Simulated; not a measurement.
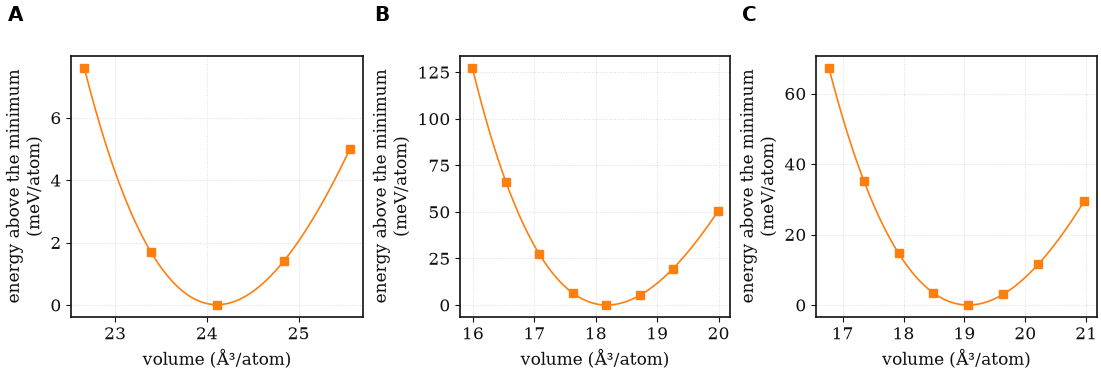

Each panel shows the energy above the minimum against volume for one of these solids: CdAu, Pmma (No. 51); Ga, Cmce (No. 64); Se, P3_221 (No. 154).

Computed with an electronic-structure code: third-order Birch-Murnaghan fit to density functional energies at scaled volumes of the given relaxed cell, shape and atoms relaxed at each volume (as far as symmetry leaves them free); energies count from the fitted minimum; plane waves with PAW datasets, Γ-centred k mesh. Level: PBEsol, no spin polarisation.

**Match the panels to the solids.**

A is Se (energy above the minimum from 0.0 meV/atom to 7.6 meV/atom, V0 24.11 Å³/atom, B0 22.6 GPa); B is CdAu (energy above the minimum from 0.0 meV/atom to 127.3 meV/atom, V0 18.18 Å³/atom, B0 113 GPa); C is Ga (energy above the minimum from 0.0 meV/atom to 67.3 meV/atom, V0 19.06 Å³/atom, B0 60.4 GPa).

For Se, limits of the calculation: a crossing between the sampled k points may be missed; pressure derivative unusual.

Run times: 20 of the runs behind this (inputs of 3 to 4 atoms) needed 41 s to 10 min of wall time each (median 94 s), on one thread of various AMD EPYC, Arm Neoverse and Intel Xeon processors. The hosts were shared, so the times are rough. The program was a development build.
